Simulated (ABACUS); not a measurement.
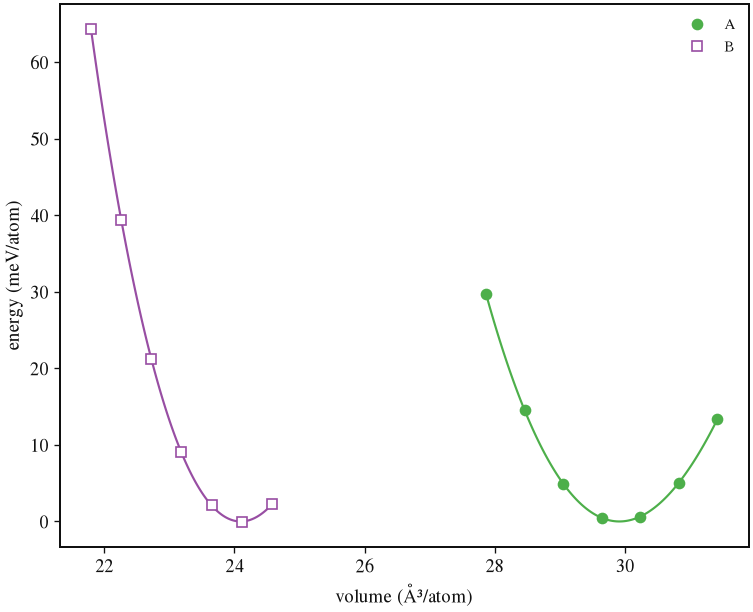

The figure compares two calculations of the energy against volume, each curve from its own zero. The first is for YSe, space group Fm-3m (No. 225).

The cell holds 2 atoms.

Method: DFT in plane waves or numerical atomic orbitals with pseudopotentials, no spin polarisation; energies at scaled volumes of the given cell, shape and fractions fixed, counted from the fit's minimum, third-order Birch-Murnaghan fit (ABACUS 3.10.1). Level: PBE.

- k mesh: 8×8×8
- occupations: Fermi–Dirac
- smearing width: 0.05 eV
- potentials: PseudoDojo NC SR 0.4.1 PBE standard
- wave cutoff: 1361 eV
- density cutoff: 5442 eV
- program settings: basis TZDP

In the second, Se is replaced by Sb on all its sites, which gives YSb in the same structure.

Q: Which of A and B is the second calculation, and what did the change do?

A: A. The equilibrium volume rises from 24.10 to 29.92 Å³/atom (+24 %) and the bulk modulus falls from 77.8 to 60.8 GPa (−22 %).

For both, limits of the calculation: home made orbitals.

V0 and the bulk modulus come from third-order Birch–Murnaghan fits.

Timing: 16 timed runs behind this (PBE equation of state; inputs of 2 atoms) took 9.3 to 94 s of wall time each (median 13 s), on 4 MPI ranks of AMD EPYC 7B13 (Zen 3) or Intel Xeon at 2.6 GHz (Ice Lake). Launch command: `OMP_NUM_THREADS=1 mpirun -np 4 abacus > log`. The hosts were shared with other jobs.
